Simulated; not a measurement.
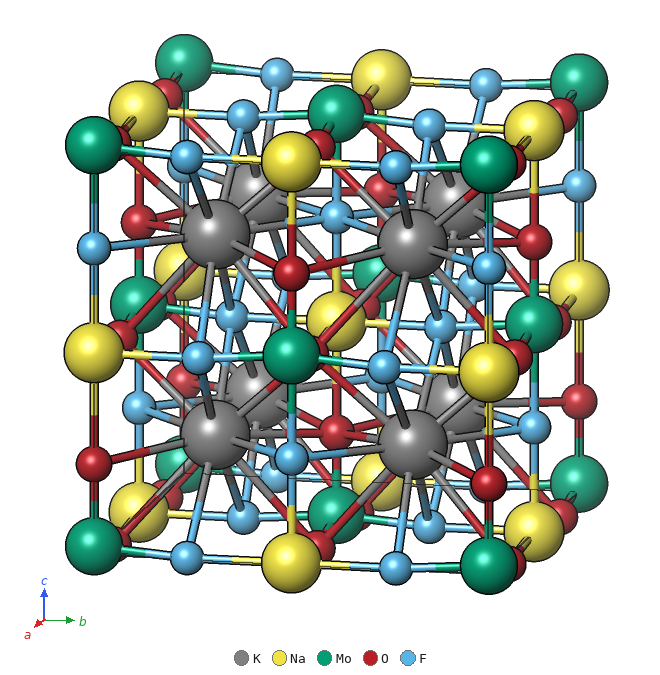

The figure gives a ball-and-stick picture of the atoms, viewed slightly off an axis. The parallelepiped is the conventional unit cell.

The cell is given by a = 8.42 Å, b = 8.59 Å, c = 8.70 Å, α = 90.00°, β = 90.00°, γ = 90.00°.

Connected in the drawing: F–K up to 3.38 Å, F–Mo up to 2.56 Å, F–Na up to 2.86 Å, K–O up to 3.50 Å, Mo–O up to 2.31 Å, Na–O up to 3.02 Å (cut-off distances).

The composition is K₂NaMoO₃F₃.

Give the crystal system and centring.

Face-centred orthorhombic.

What lies around O?

Each O has four K, one Na and one Mo in a distorted octahedral arrangement (about 2.9 to 3.2 Å to K, 2.4 Å to Na, 1.8 Å to Mo).

What extended units do the bonds make?

With all bonds counted the structure is a three-dimensional framework. Leaving out the bonds to K and Na, what remains is separate MoO3F3 groups.

The structure comes from a structure based on an entry of the Materials Project. Earlier steps of the study may have refined or changed the cell and positions. It was run through an electronic-structure code as a DFT input.

At this level of theory the cell isn't at rest (stretched, at -5 GPa and forces up to 1.5 eV/Å), so its distances can differ from those at equilibrium, the more so the softer the solid.

Run time: the r2SCAN single point behind this (10 atoms in its input) needed 34 s of wall time on 2 threads of Intel Xeon 6975P-C (Granite Rapids), with a peak memory of 1.1 GiB. The command was `dft run input.yaml --threads 2 --pin off --max-ram 5120MiB --backend cpu --events-out ev --progress --plain --runs-dir out`. The host was shared, so the time is rough. The program was a development build.
